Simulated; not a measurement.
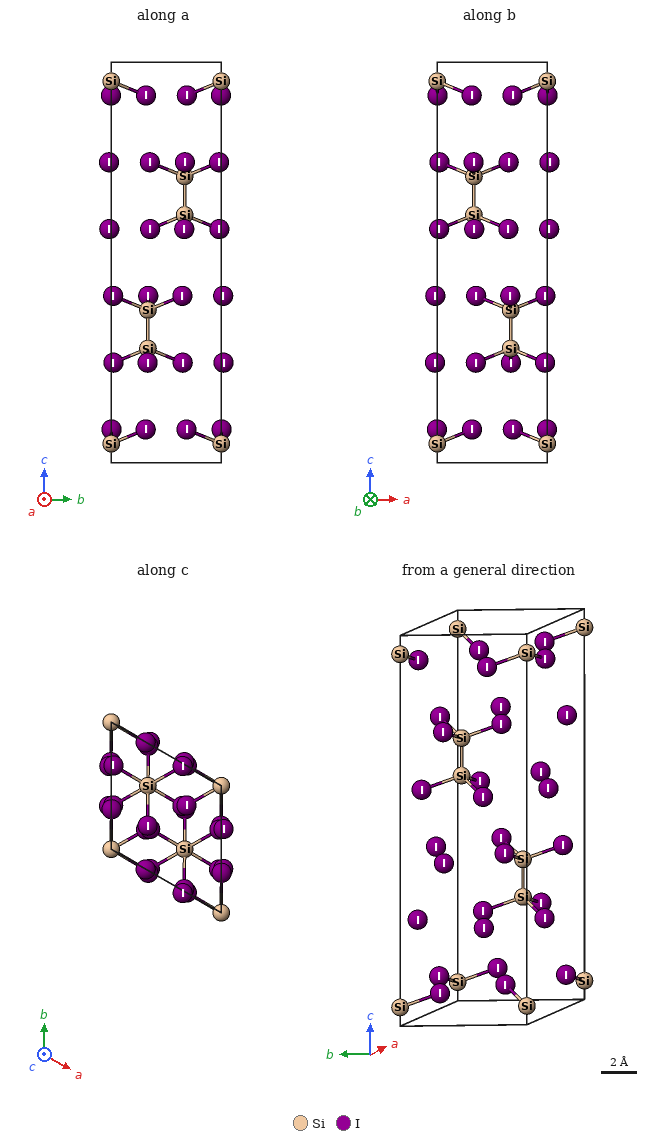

We look at a ball-and-stick model of the crystal along the a axis, along the b axis, along the c axis and from a general direction. Thin lines show the conventional unit cell, with boundary atoms drawn in all their periodic places.

Cell constants: a = 7.315 Å, b = 7.315 Å, c = 23.080 Å, α = 90.00°, β = 90.00°, γ = 120.00°.

What is the formula unit?

Answer. SiI$_{3}$. The cell holds 6 Si, 18 I, counting shared atoms by their share.

What kind of lattice is this?

Answer. Rhombohedral (trigonal R) lattice; the crystal system is trigonal.

What is the coordination of Si?

Answer. Each Si has three I and one Si in a distorted tetrahedral arrangement (about 2.4 Å to I, 2.2 Å to Si).

Which atoms are bonded to I?

Answer. Each I has one Si at about 2.4 Å.

Is the bonded network molecular, chain-like, layered or three-dimensional?

Answer. The bonds build separate Si2I6 groups.

The structure comes from a measured structure from the Crystallography Open Database. The cell was then strained or its atoms displaced on purpose. It was run through an electronic-structure code as a DFT input.

At this level of theory the cell isn't at rest (force components up to 1.7 eV/Å), so its distances can differ from those at equilibrium, the more so the softer the solid.

Cost: the PBE single point behind this (8 atoms in its input) took 93 s on one thread (processor not recorded). Command: `dft run input.yaml --threads 1 --pin off --max-ram 2560MiB --backend cpu --events-out ev --progress --plain --runs-dir out`. The program was a development build.
